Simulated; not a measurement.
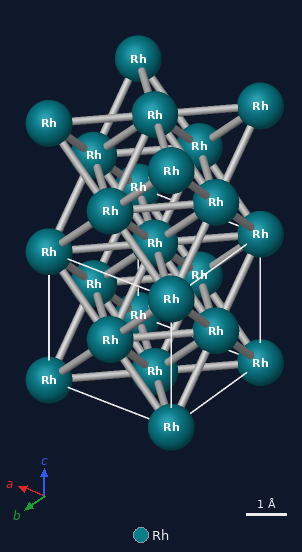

Reference structure: a symmetric starting cell of Rh. A ball-and-stick model of the conventional cell (4 times the calculation's cell), repeated 1 × 1 × 2 with one cell outlined, seen from a free direction. Lengths and directions refer to the drawn axes.

Method: DFT PBE, scalar-relativistic, plane waves, PAW. (plane-wave cutoff 420 eV; k-point mesh 18 × 18 × 18; occupations gaussian; smearing width 0.1 eV; no spin polarisation)

The variant: All lengths are scaled by +3.5 % (volume +11.0 %), the atoms keeping their fractional coordinates. No relaxation follows. The starting cell wasn't computed here and needn't be at equilibrium, so the pressure needn't be due to the change alone.

The input:
```yaml
crystal:
  lattice:
    - [0.0, 1.9686556995, 1.9686556995]
    - [1.9686556995, 0.0, 1.9686556995]
    - [1.9686556995, 1.9686556995, 0.0]
  atoms:
    - { symbol: Rh, position: [0.0, 0.0, 0.0] }
basis:
  ecutwfc: 420
kpoints:
  mp_grid: { grid: [18, 18, 18] }
hamiltonian:
  xc: pbe
scf:
  occupations: { method: gaussian, width: 0.1 }
output:
  forces: true
  stress: true
  eigenvalues: true
```

Launched with:
```bash
dft run input.yaml --threads 1 --pin off --max-ram 1331MiB --backend cpu --events-out ev --progress --plain --runs-dir out
```

> What does the calculation give for the changed structure?

Among the bonded contacts that change: Rh–Rh 2.689 → 2.784 Å. The space group stays Fm-3m (No. 225). The pressure is −17.2 GPa (not all of it need come from the change, since the unchanged cell can be under pressure at this level too). All forces vanish by symmetry.

Drawn alike, the variant:

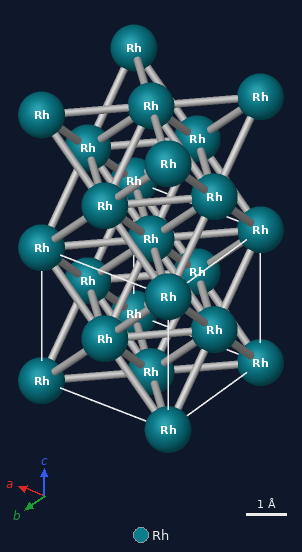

Time and hardware: the PBE single point behind this took 5 s of wall time on one thread (processor not recorded). The program was a development build.
